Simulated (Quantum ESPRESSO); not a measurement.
# TaAl3 (I4/mmm) in Quantum ESPRESSO: reference runs

Aim: a first look at TaAl3 with PBEsol, on the cell as given and on a disturbed one.

All numbers are computed with Quantum ESPRESSO 7.5; they aren't measurements. Logs are shortened: lines on timing, memory, paths and dates and some standing lists are left out, and cuts for length are marked.

### Step 1. The structure

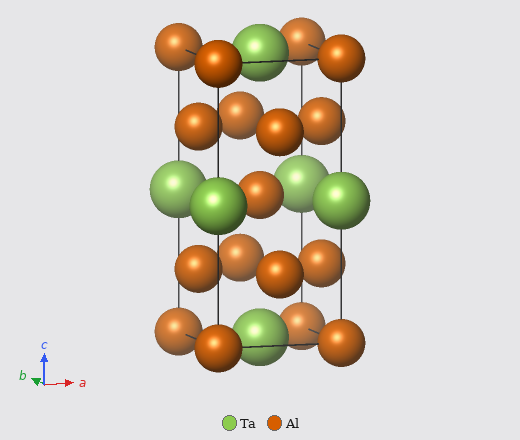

The structure, seen slightly off an axis (tantalum green, aluminium orange).

### Step 2. Single point, PBEsol

Contents of pw.in:

```
&CONTROL
  calculation = 'scf'
  prefix = 'pwscf'
  outdir = './tmp'
  pseudo_dir = './pseudo'
  tprnfor = .true.
  tstress = .true.
  disk_io = 'low'
/
&SYSTEM
  ibrav = 0
  celldm(1) = 8
  nat = 4
  ntyp = 2
  ecutwfc = 56
  ecutrho = 448
  nbnd = 18
  occupations = 'smearing'
  smearing = 'fd'
  degauss = 0.00367493
/
&ELECTRONS
  conv_thr = 8d-10
  electron_maxstep = 120
  mixing_beta = 0.5
/
ATOMIC_SPECIES
Ta   180.9479 ta_pbesol_v1.uspp.F.UPF
Al    26.9815 al_pbesol_v1.uspp.F.UPF
CELL_PARAMETERS alat
 -0.4536759993695   0.4536759993695   1.0086649405956
  0.4536759993695  -0.4536759993695   1.0086649405956
  0.4536759993695   0.4536759993695  -1.0086649405956
ATOMIC_POSITIONS crystal
Ta     0.5000000000    0.5000000000    0.0000000000
Al     0.2500000000    0.7500000000    0.5000000000
Al     0.7500000000    0.2500000000    0.5000000000
Al     0.0000000000    0.0000000000    0.0000000000
K_POINTS automatic
10 10 10 0 0 0
```

Contents of pp_density.in:

```
&INPUTPP
  prefix = 'pwscf'
  outdir = './tmp'
  filplot = 'density.dat'
  plot_num = 0
/
&PLOT
  nfile = 1
  filepp(1) = 'density.dat'
  iflag = 3
  output_format = 6
  fileout = 'density.cube'
/
```

Contents of pp_potential.in:

```
&INPUTPP
  prefix = 'pwscf'
  outdir = './tmp'
  filplot = 'potential.dat'
  plot_num = 11
/
&PLOT
  nfile = 1
  filepp(1) = 'potential.dat'
  iflag = 3
  output_format = 6
  fileout = 'potential.cube'
/
```

Potentials or basis: GBRV 1.5 PBEsol.

Started as:

```sh
OMP_NUM_THREADS=1 mpirun -n 2 pw.x -nk 2 -in pw.in > pw.out
OMP_NUM_THREADS=1 mpirun -n 1 pp.x -in pp_density.in > pp_density.out
OMP_NUM_THREADS=1 mpirun -n 1 pp.x -in pp_potential.in > pp_potential.out
```

pw.out:

```text
This program is part of the open-source Quantum ESPRESSO suite
     for quantum simulation of materials; please cite
         "P. Giannozzi et al., J. Phys.:Condens. Matter 21 395502 (2009);
         "P. Giannozzi et al., J. Phys.:Condens. Matter 29 465901 (2017);
         "P. Giannozzi et al., J. Chem. Phys. 152 154105 (2020);
     in publications or presentations arising from this work. More details at

     Message from routine setup:
     using ibrav=0 with symmetry is DISCOURAGED, use correct ibrav instead

     K-points division:     npool     =       2
     Subspace diagonalization in iterative solution of the eigenvalue problem:
     a serial algorithm will be used

     G-vector sticks info
     --------------------
     sticks:   dense  smooth     PW     G-vecs:    dense   smooth      PW
     Sum        2957    1475    517                68107    24103    4871

     Using Slab Decomposition

     bravais-lattice index     =            0
     lattice parameter (alat)  =       8.0000  a.u.
     unit-cell volume          =     425.1758 (a.u.)^3
     number of atoms/cell      =            4
     number of atomic types    =            2
     number of electrons       =        22.00
     number of Kohn-Sham states=           18
     kinetic-energy cutoff     =      56.0000  Ry
     charge density cutoff     =     448.0000  Ry
     scf convergence threshold =      8.0E-10
     mixing beta               =       0.5000
     number of iterations used =            8  plain     mixing
     Exchange-correlation= SLA  PW   PSX  PSC
                           (   1   4  10   8   0   0   0)

     celldm(1)=   8.000000  celldm(2)=   0.000000  celldm(3)=   0.000000
     celldm(4)=   0.000000  celldm(5)=   0.000000  celldm(6)=   0.000000

     crystal axes: (cart. coord. in units of alat)
               a(1) = (  -0.453676   0.453676   1.008665 )
               a(2) = (   0.453676  -0.453676   1.008665 )
               a(3) = (   0.453676   0.453676  -1.008665 )

     reciprocal axes: (cart. coord. in units 2 pi/alat)
               b(1) = (  0.000000  1.102108  0.495705 )
               b(2) = (  1.102108  0.000000  0.495705 )
               b(3) = (  1.102108  1.102108  0.000000 )

     PseudoPot. # 1 for Ta read from file:
     ta_pbesol_v1.uspp.F.UPF
     Pseudo is Ultrasoft + core correction, Zval = 13.0
     Generated by new atomic code, or converted to UPF format
     Using radial grid of  921 points,  7 beta functions with:
                l(1) =   0
                l(2) =   0
                l(3) =   1
                l(4) =   1
                l(5) =   2
                l(6) =   2
                l(7) =   3
     Q(r) pseudized with  6 coefficients,  rinner =    1.300   1.300   1.300
                                                       1.300   1.300   1.300
                                                       1.300

     PseudoPot. # 2 for Al read from file:
     al_pbesol_v1.uspp.F.UPF
     Pseudo is Ultrasoft + core correction, Zval =  3.0
     Generated by new atomic code, or converted to UPF format
     Using radial grid of  893 points,  3 beta functions with:
                l(1) =   0
                l(2) =   1
                l(3) =   2
     Q(r) pseudized with  8 coefficients,  rinner =    0.900   0.900   0.900
                                                       0.900   0.900

     atomic species   valence    mass     pseudopotential
     Ta               13.00   180.94790     Ta( 1.00)
     Al                3.00    26.98150     Al( 1.00)

     16 Sym. Ops., with inversion, found

   Cartesian axes

     site n.     atom                  positions (alat units)
         1        Ta     tau(   1) = (   0.0000000   0.0000000   1.0086649  )
         2        Al     tau(   2) = (   0.4536760   0.0000000   0.5043325  )
         3        Al     tau(   3) = (   0.0000000   0.4536760   0.5043325  )
         4        Al     tau(   4) = (   0.0000000   0.0000000   0.0000000  )

     number of k points=   102  Fermi-Dirac smearing, width (Ry)=  0.0037

     Number of k-points >= 100: set verbosity='high' to print them.

     Dense  grid:    68107 G-vectors     FFT dimensions: (  72,  72,  72)

     Smooth grid:    24103 G-vectors     FFT dimensions: (  45,  45,  45)

     Initial potential from superposition of free atoms

     starting charge      21.9919, renormalised to      22.0000

     negative rho (up, down):  9.363E-02 0.000E+00
     Starting wfcs are   25 randomized atomic wfcs

     Self-consistent Calculation

     iteration #  1     ecut=    56.00 Ry     beta= 0.50
     Davidson diagonalization with overlap
     ethr =  1.00E-02,  avg # of iterations =  3.6

     Threshold (ethr) on eigenvalues was too large:
     Diagonalizing with lowered threshold

     Davidson diagonalization with overlap
     ethr =  2.00E-04,  avg # of iterations =  3.1

     negative rho (up, down):  9.603E-02 0.000E+00

     total energy              =    -161.84074994 Ry
     estimated scf accuracy    <       0.04597698 Ry

     iteration #  2     ecut=    56.00 Ry     beta= 0.50
     Davidson diagonalization with overlap
     ethr =  2.09E-04,  avg # of iterations =  1.0

     negative rho (up, down):  9.813E-02 0.000E+00

     total energy              =    -161.83951198 Ry
     estimated scf accuracy    <       0.00772635 Ry

     iteration #  3     ecut=    56.00 Ry     beta= 0.50
     Davidson diagonalization with overlap
     ethr =  3.51E-05,  avg # of iterations =  3.4

     negative rho (up, down):  9.838E-02 0.000E+00

     total energy              =    -161.84005730 Ry
     estimated scf accuracy    <       0.00063455 Ry

     iteration #  4     ecut=    56.00 Ry     beta= 0.50
     Davidson diagonalization with overlap
     ethr =  2.88E-06,  avg # of iterations =  4.9

     negative rho (up, down):  9.870E-02 0.000E+00

     total energy              =    -161.84015675 Ry
     estimated scf accuracy    <       0.00011044 Ry

     iteration #  5     ecut=    56.00 Ry     beta= 0.50
     Davidson diagonalization with overlap
     ethr =  5.02E-07,  avg # of iterations =  2.0

     negative rho (up, down):  9.871E-02 0.000E+00

     total energy              =    -161.84016508 Ry
     estimated scf accuracy    <       0.00001021 Ry

     iteration #  6     ecut=    56.00 Ry     beta= 0.50
     Davidson diagonalization with overlap
     ethr =  4.64E-08,  avg # of iterations =  1.5

     negative rho (up, down):  9.872E-02 0.000E+00

     total energy              =    -161.84016596 Ry
     estimated scf accuracy    <       0.00000055 Ry

     iteration #  7     ecut=    56.00 Ry     beta= 0.50
     Davidson diagonalization with overlap
     ethr =  2.49E-09,  avg # of iterations =  2.8

     negative rho (up, down):  9.871E-02 0.000E+00

     total energy              =    -161.84016615 Ry
     estimated scf accuracy    <       0.00000025 Ry

     iteration #  8     ecut=    56.00 Ry     beta= 0.50
     Davidson diagonalization with overlap
     ethr =  1.13E-09,  avg # of iterations =  1.8

     negative rho (up, down):  9.871E-02 0.000E+00

     End of self-consistent calculation

     Number of k-points >= 100: set verbosity='high' to print the bands.

     the Fermi energy is    11.6806 ev

!    total energy              =    -161.84016620 Ry
     estimated scf accuracy    <          4.7E-10 Ry
     smearing contrib. (-TS)   =      -0.00044407 Ry
     internal energy E=F+TS    =    -161.83972213 Ry

     The total energy is F=E-TS. E is the sum of the following terms:
     one-electron contribution =     -38.54705045 Ry
     hartree contribution      =      27.97806839 Ry
     xc contribution           =     -54.96229045 Ry
     ewald contribution        =     -96.30844962 Ry

     convergence has been achieved in   8 iterations

     negative rho (up, down):  9.871E-02 0.000E+00

     Forces acting on atoms (cartesian axes, Ry/au):

     atom    1 type  1   force =     0.00000000    0.00000000    0.00000000
     atom    2 type  2   force =     0.00000000   -0.00000000    0.00000000
     atom    3 type  2   force =     0.00000000    0.00000000    0.00000000
     atom    4 type  2   force =    -0.00000000   -0.00000000    0.00000000

     Total force =     0.000000     Total SCF correction =     0.000000

     Computing stress (Cartesian axis) and pressure

     negative rho (up, down):  9.871E-02 0.000E+00
          total   stress  (Ry/bohr**3)                   (kbar)     P=      -16.36
  -0.00010737  -0.00000000  -0.00000000          -15.79       -0.00       -0.00
   0.00000000  -0.00010737  -0.00000000            0.00      -15.79       -0.00
  -0.00000000  -0.00000000  -0.00011885           -0.00       -0.00      -17.48

=------------------------------------------------------------------------------=
   JOB DONE.
=------------------------------------------------------------------------------=
```

It took 77 s on 2 MPI ranks of Arm Neoverse V1, shared host; peak memory 0.68 GiB.

Results:

```
Free energy            : -2201.9476 eV
Pressure               : -1.6 GPa
Band gap on the k mesh : none (metal or under the smearing width)
```

Stress tensor (GPa, compression positive):
```
-1.58  0.00  0.00
 0.00 -1.58  0.00
 0.00  0.00 -1.75
```

Levels at points of the mesh, in eV from the Fermi level:
```csv
k point,band 8,band 9,band 10,band 11,band 12,band 13,band 14,band 15
"(0.00, 0.00, 0.00)",-2.88,-2.26,-2.26,0.16,1.28,1.28,1.67,1.98
"(0.00, 0.00, -0.50)",-4.22,-3.44,-3.10,-2.17,1.09,2.05,2.43,2.70
"(0.00, -0.50, 0.00)",-3.32,-2.28,-1.35,-0.34,1.57,1.60,2.54,3.06
"(-0.50, -0.50, -0.50)",-1.41,-1.41,-1.30,-0.03,-0.03,0.36,2.89,5.20
```

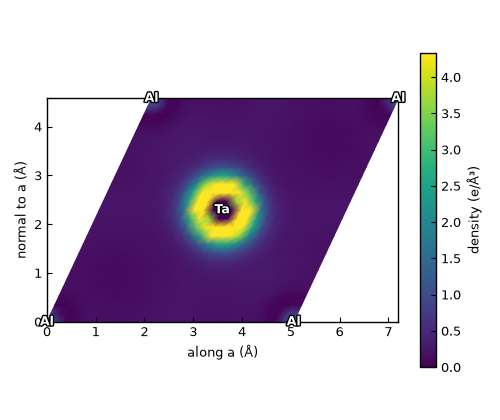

Electron density as the program wrote it (valence pseudo-density) in the ab plane at z = 0.000 (fractional), which holds Ta and Al.

### Step 3. Single point, PBEsol (atoms moved at random, drawn with an rms of 0.05 Å)

Contents of pw.in:

```
&CONTROL
  calculation = 'scf'
  prefix = 'pwscf'
  outdir = './tmp'
  pseudo_dir = './pseudo'
  tprnfor = .true.
  tstress = .true.
  disk_io = 'nowf'
/
&SYSTEM
  ibrav = 0
  nat = 4
  ntyp = 2
  ecutwfc = 56
  ecutrho = 448
  nbnd = 18
  occupations = 'smearing'
  smearing = 'fd'
  degauss = 0.00367493
/
&ELECTRONS
  conv_thr = 8d-10
  electron_maxstep = 120
  mixing_beta = 0.5
/
ATOMIC_SPECIES
Ta   180.9479 ta_pbesol_v1.uspp.F.UPF
Al    26.9815 al_pbesol_v1.uspp.F.UPF
CELL_PARAMETERS angstrom
  -1.9206000000    1.9206000000    4.2701000000
   1.9206000000   -1.9206000000    4.2701000000
   1.9206000000    1.9206000000   -4.2701000000
ATOMIC_POSITIONS crystal
Ta     0.4961150000    0.4852690000   -0.0053140000
Al     0.2536160000    0.7472300000    0.5028730000
Al     0.7448530000    0.2653960000    0.5147850000
Al    -0.0139300000   -0.0055040000   -0.0092170000
K_POINTS automatic
10 10 10 0 0 0
```

Potentials or basis: GBRV 1.5 PBEsol.

Started as:

```sh
OMP_NUM_THREADS=1 mpirun -n 2 pw.x -nk 2 -in pw.in > pw.out
```

It took 5.7 min on 2 MPI ranks of Arm Neoverse V1, shared host; peak memory 1 GiB.

Results (log left out):

- Free energy: -2201.8954 eV
- Pressure: -1.3 GPa
- Largest force: 0.731 eV/Å
- Band gap on the k mesh: none (metal or under the smearing width)

Forces in eV/Å, atoms in the order of the input:
```
Ta   0.505 -0.385  0.363
Al   0.277 -0.207 -0.310
Al  -0.625  0.170 -0.202
Al  -0.157  0.422  0.149
```

Stress tensor (GPa, compression positive):
```
-1.16 -0.25  0.57
-0.25 -1.20  0.19
 0.57  0.19 -1.42
```

Levels at points of the mesh, in eV from the Fermi level:
```csv
k point,band 9,band 10,band 11,band 12,band 13,band 14
"(0.00, 0.00, 0.00)",-2.26,-2.26,0.15,1.28,1.30,1.66
"(0.00, 0.00, -0.50)",-3.45,-3.10,-2.16,1.08,2.05,2.42
"(0.00, -0.50, 0.00)",-2.33,-1.31,-0.34,1.55,1.79,2.48
"(-0.50, -0.50, -0.50)",-1.42,-1.26,-0.04,-0.03,0.36,2.87
"(-0.50, 0.50, 0.00)",-3.44,-3.10,-2.16,1.08,2.05,2.42
"(-0.50, 0.00, 0.50)",-2.25,-1.41,-0.32,1.42,1.56,2.55
"(0.00, 0.50, -0.50)",-2.26,-1.38,-0.35,1.55,1.57,2.54
"(0.50, 0.00, 0.00)",-2.30,-1.34,-0.35,1.57,1.68,2.50
```

Spin-orbit coupling is left out, which matters for the levels of Ta.
